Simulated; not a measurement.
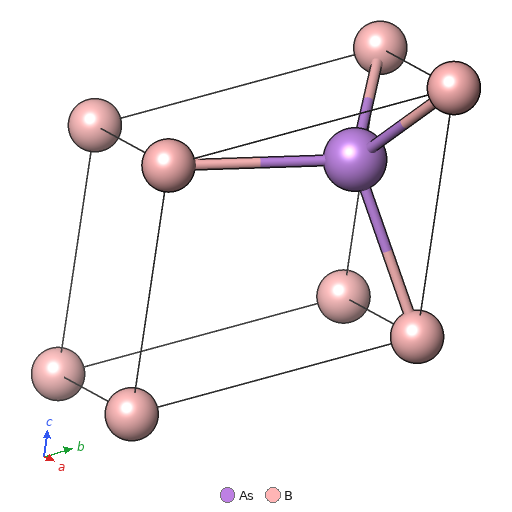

System: BAs, space group F-43m (No. 216). The picture shows the cell.

The given structure:
```yaml
crystal:
  lattice:
    - [0.00000, 2.38850, 2.38850]
    - [2.38850, 0.00000, 2.38850]
    - [2.38850, 2.38850, 0.00000]
  atoms:
    - { symbol: As, position: [0.75000, 0.75000, 0.75000] }
    - { symbol: B, position: [0.00000, 0.00000, 0.00000] }
```

How it was computed, with an electronic-structure code: plane-wave DFT, no spin polarisation; elastic constants in Voigt order on the axes of the given cell. Level: r2SCAN.

```tsv
setting	value
k mesh	8×8×8
occupations	fixed
potentials	built-in PAW
wave cutoff	500 eV
density cutoff	2000 eV
program settings	xc grid level 4, xc grid task forces
```

Predict the sound velocities against the direction of travel in the xy and xz planes, from the elastic constants and the density.

Along x the longitudinal wave runs at 7.48 km/s and the transverse ones at 5.51 and 5.51 km/s, the same along y and z; along x + y they run at 8.06, 5.51 and 4.63 km/s (density 5.22 g/cm³). Over all directions E runs from 266 to 348 GPa, a ratio of 1.31. E is 266 GPa along x, y and z alike, and 348 GPa along the body diagonal x + y + z. The Hill averages are K = 144 GPa and G = 138 GPa; K/G = 1.04.

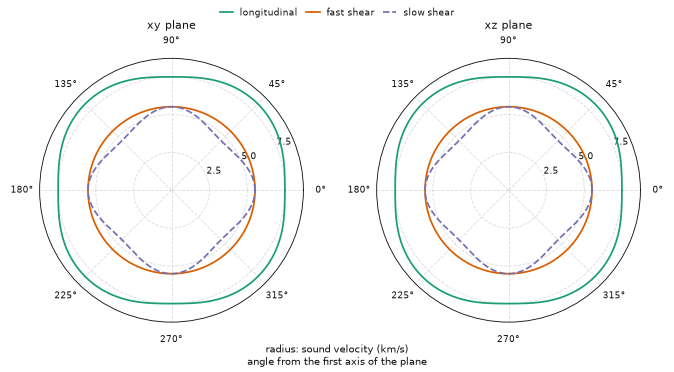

Time and hardware: the r2SCAN elastic-constant run behind this (2 atoms in its input) needed 20 s (wall time) on 2 threads of AMD EPYC 7B13 (Zen 3), with a peak memory of 0.51 GiB. The command was `dft run input.yaml --threads 2 --pin off --max-ram 5120MiB --backend cpu --events-out ev --progress --plain --runs-dir out`. The host was shared with other jobs. The program was a development build.
